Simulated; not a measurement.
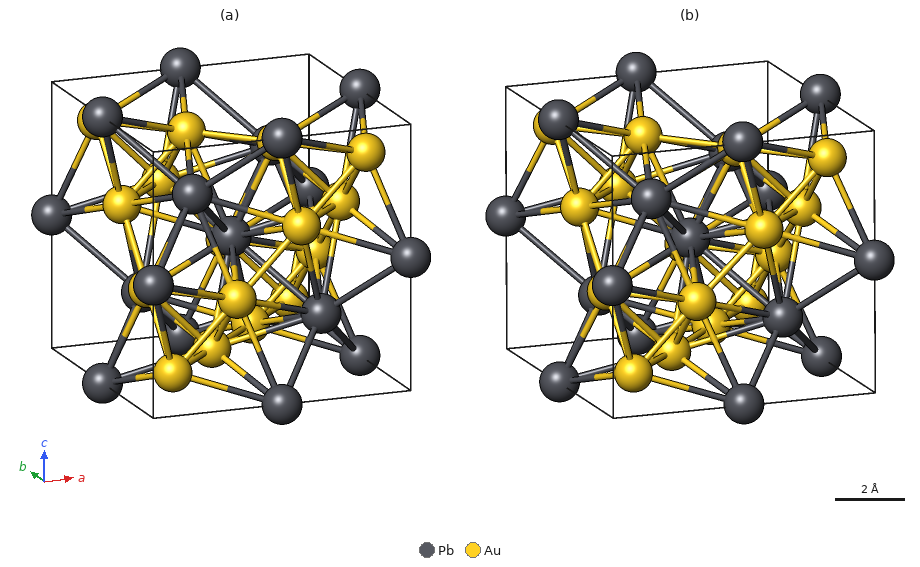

Left: crystalline PbAu₂ (built on the PbAu2-type type). Right: the same structure after one change, at the same scale. A ball-and-stick model of the conventional cell (4 times the calculation's cell), seen slightly off an axis. Lengths and directions refer to the drawn axes.

The calculation used an electronic-structure code, DFT PBE, scalar-relativistic, plane waves, PAW. Settings: plane-wave cutoff 420 eV; k-point mesh 6 × 6 × 6; occupations gaussian; smearing width 0.05 eV; no spin polarisation.

Q: What was changed?

A: The cell is strained by +2.6 % along [1 −1 0], +0.2 % along [3 3 −2], −1.7 % along [1 1 3] (volume +1.1 %) and atoms are displaced by up to 0.08 Å (root mean square over those that move 0.05 Å) relative to the cell. No relaxation follows.

Q: What does the change do?

A: Among the bonded contacts that change: Au–Pb 3.363 → 3.301 to 3.528 Å, Au–Au 2.868 → 2.771 to 2.994 Å, Pb–Pb 3.512 → 3.389 to 3.625 Å. The space group (tolerance 0.01 Å) goes from Fd-3m (No. 227) to P1 (No. 1). It costs 11.4 meV per atom. The pressure goes from 0.1 to −0.4 GPa. The principal stresses (compression positive) are 0.7 GPa roughly along [1 1 1], −0.5 GPa roughly along [1 2 −2], −1.5 GPa roughly along [1 −1 0]. The largest force is 0.68 eV/Å, on an Au atom. The forces mostly point back along the displacements (cosine −0.78).

Of two timed runs behind this (PBE single point; inputs of 6 atoms), the shorter needed 1.7 s of wall time and the longer 18 s, on 4 threads of Arm Neoverse V2. Launch command: `dft run input.yaml --threads 4 --pin off --max-ram 7168MiB --backend cpu --events-out ev --progress --plain --runs-dir out`. The hosts were shared with other jobs. The program was a development build.
